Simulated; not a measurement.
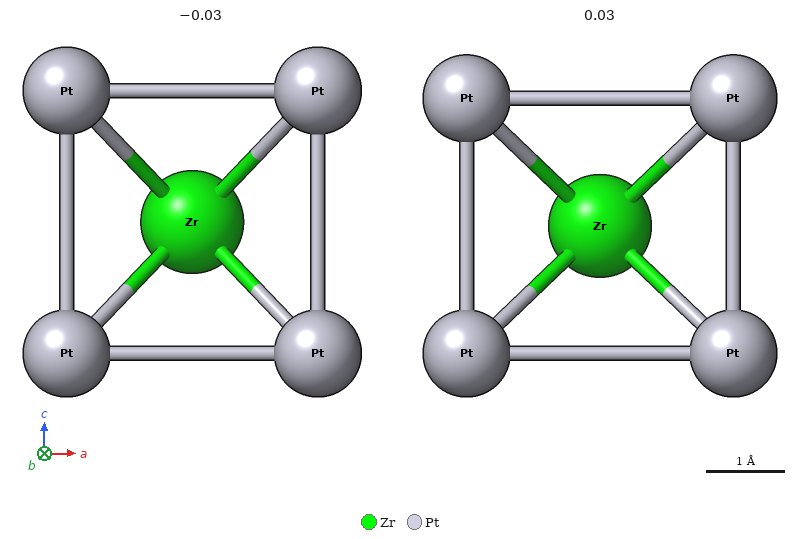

Crystalline ZrPt (set up in Pm-3m), under uniaxial strain along a (b, c relaxed, atoms fixed by symmetry), with energies (extrapolated to zero smearing) counted from the relaxed crystal, which is the row at zero. The picture shows the first and the last member. A ball-and-stick model of the cell of the calculation, seen along the b axis.

Computed with an electronic-structure code: DFT PBE, scalar-relativistic, plane waves, PAW. Settings: plane-wave cutoff 420 eV; k-point mesh 12 × 12 × 12; occupations gaussian; smearing width 0.1 eV; no spin polarisation; force threshold 0.008 eV/Å.

```tsv
strain	energy (meV/atom)	a (Å)	b (Å)
−0.03	−0.71	3.254	3.404
−0.02	−0.78	3.288	3.388
−0.01	?	?	?
0.0	0.00	3.355	3.355
0.01	−0.56	3.388	3.336
0.02	−1.51	3.422	3.319
0.03	−2.18	3.455	3.304
```

Fill in the missing row.

Answer. A parabola through three neighbouring rows (−0.03, −0.02, 0.0) gives, with Lagrange weights, (−0.3333)(−0.71) + (1.0000)(−0.78) + (0.3333)(0.00) = −0.54 meV/atom. The calculation gives −0.42 meV/atom (a = 3.321 Å, b = 3.372 Å). The estimate is 0.12 meV/atom too low. Both neighbours of the unstrained cell lie lower, so it is unstable to this strain at this level. From the first member to the last: Zr–Zr 3.254 → 3.455 Å, Pt–Pt 3.254 → 3.455 Å, Pt–Pt 3.404 → 3.304 Å.

The whole series:

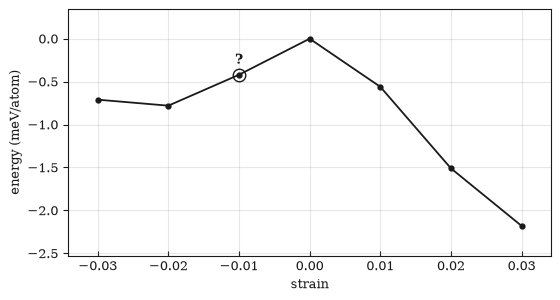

Wall time of the runs with 2 atoms in the input, where recorded: PBE single point, 2.5 s; PBE cell relaxation (6 runs), 24 to 32 s each. They ran on one thread (processor not recorded). Each time covers all that its run computed. The program was a development build.
